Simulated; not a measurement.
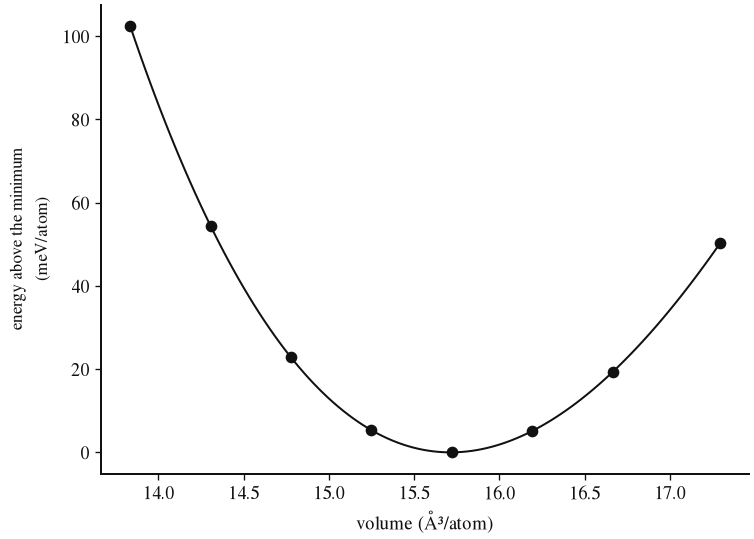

The figure shows the energy above the minimum against volume for TiAl, space group Pm-3m (No. 221).

Starting cell:
```
Ti Al
1.0
     3.15630    0.00000    0.00000
     0.00000    3.15630    0.00000
     0.00000    0.00000    3.15630
Ti Al
1 1
Direct
  0.50000 0.50000 0.50000
  0.00000 0.00000 0.00000
```

Computed with an electronic-structure code: third-order Birch-Murnaghan fit to density functional energies at scaled volumes of the given relaxed cell, shape and atoms relaxed at each volume (as far as symmetry leaves them free); energies count from the fitted minimum; plane waves with PAW datasets, Γ-centred k mesh. Level: PBEsol, no spin polarisation.

wave cutoff 420 eV; k mesh 14×14×14; occupations Gaussian; smearing width 0.1 eV.

From this curve and the settings, what does the calculation give for the pressure at the same points?

The pressure falls from 19.43 GPa at volume 13.835 Å³/atom to −9.36 GPa at 17.294 Å³/atom, and changes sign near 15.72 Å³/atom.

```
volume (Å³/atom)  pressure (GPa)
          13.835           19.43
          14.307           13.42
          14.779            8.26
          15.250            3.81
          15.722           -0.03
          16.193           -3.33
          16.665           -6.18
          17.294           -9.36
```

Wall-clock times with 2 atoms in the input, where recorded: PBEsol single point (7 runs), 2.1 to 3.2 s each on one thread of Arm Neoverse V2; PBEsol cell relaxation, 3.8 s on 4 threads of Arm Neoverse V1. Each time covers all that its run computed. The hosts were shared, so the times are rough. The program was a development build.
